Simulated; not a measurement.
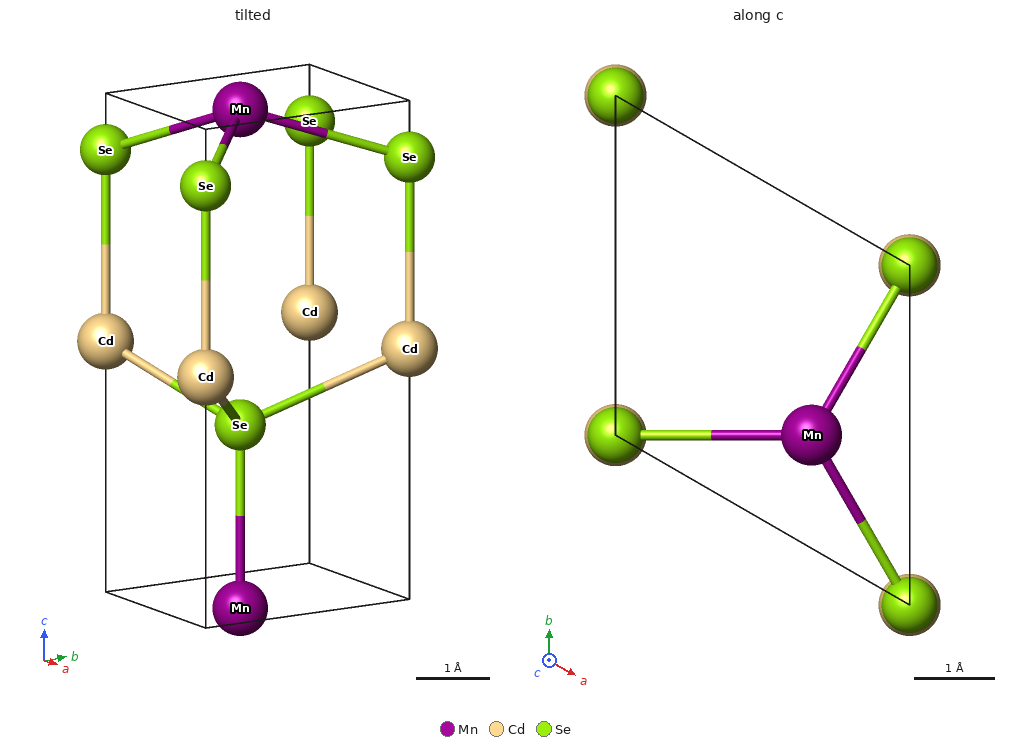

Ball-and-stick representation of a periodic structure, projected slightly off an axis and along the c axis. The conventional unit cell is outlined; an atom on or near a face, edge or corner is repeated at each equivalent position.

The cell measures a = 4.265 Å, b = 4.265 Å, c = 6.918 Å, α = 90.00°, β = 90.00°, γ = 120.00°.

Connected in the drawing: Cd–Se up to 3.34 Å, Mn–Se up to 3.23 Å (cut-off distances).

Question: Determine the stoichiometry.

Answer: MnCdSe₂. The cell holds 1 Mn, 1 Cd, 2 Se, counting shared atoms by their share.

Question: Identify the space group.

Answer: P3m1 (No. 156), with Mn on 1c, Cd on 1a, Se on 1a and Se on 1c.

Question: How far does the bonding extend?

Answer: The bonds build a three-dimensional framework.

Starting structure: a structure listed in the Materials Project. A relaxation with DFT r2SCAN, scalar-relativistic, plane waves, PAW gave the geometry drawn.

The r2SCAN cell relaxation behind this (4 atoms in its input) took 7.7 min of wall time on one thread (processor not recorded). The program was a development build.
